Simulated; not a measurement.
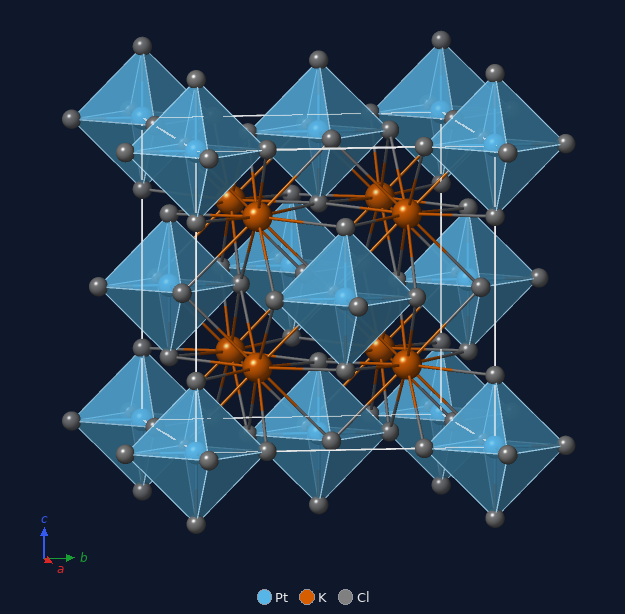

The image is a polyhedral drawing of a crystal, viewed slightly off an axis. Atoms at the boundary of the conventional unit cell (the box) are drawn once for each face, edge or corner they touch. A few atoms beyond the faces are included. Cell: a = 9.74 Å, b = 9.74 Å, c = 9.74 Å, α = 90.00°, β = 90.00°, γ = 90.00°.

What is drawn is a measured structure from the Crystallography Open Database, scaled to 98.9 % of the listed volume; it hasn't been relaxed. It was run through an electronic-structure code as a DFT input.

Q: Give a description of the structure.

A: The stoichiometry is K₂PtCl₆. The space group is Fm-3m (No. 225); the lattice is face-centred cubic. The cell has 36 atoms, namely 8 K, 4 Pt, 24 Cl. The polyhedra are PtCl6 octahedra; they share no atoms with one another. Pt is surrounded by six Cl in an octahedral arrangement at about 2.3 Å. K bonds to twelve Cl in a cuboctahedral arrangement at about 3.4 Å. Each Cl has four K and one Pt in a distorted square pyramidal arrangement (about 3.4 Å to K, 2.3 Å to Pt). With all bonds counted the structure is a three-dimensional framework. Leaving out the bonds to K, what remains is separate PtCl6 groups.

Computed with an electronic-structure code, DFT, PAW plane waves, r2SCAN. Settings: a basis cut at 500 eV, k-points about 0.22 Å⁻¹ apart, Methfessel-Paxton smearing of 0.017 eV, no spin polarisation.

Q: How large a gap does the method give, if there is one?

A: A semiconductor at this level, with a gap of 2.30 eV on the k-mesh.

Q: Give the Bader charge of each element.

A: K +0.89 e; Pt +1.08 e; Cl -0.48 e.

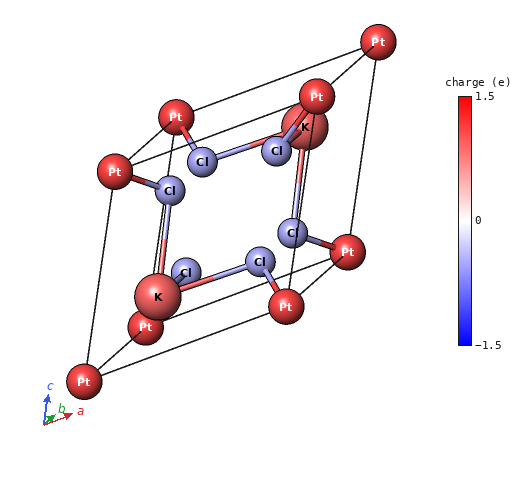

The atoms coloured by those charges. The run's cell of 9 atoms is drawn, so axes and origin can differ from the first picture.

Q: Is the structure relaxed at this level of theory?

A: No. The largest force is 0.39 eV/Å, on Cl. The pressure is 1.4 GPa, so the cell would expand.

Cost: the run behind this (9 atoms in its input) took 59 s of wall time on one thread (processor not recorded). The program was a development build.
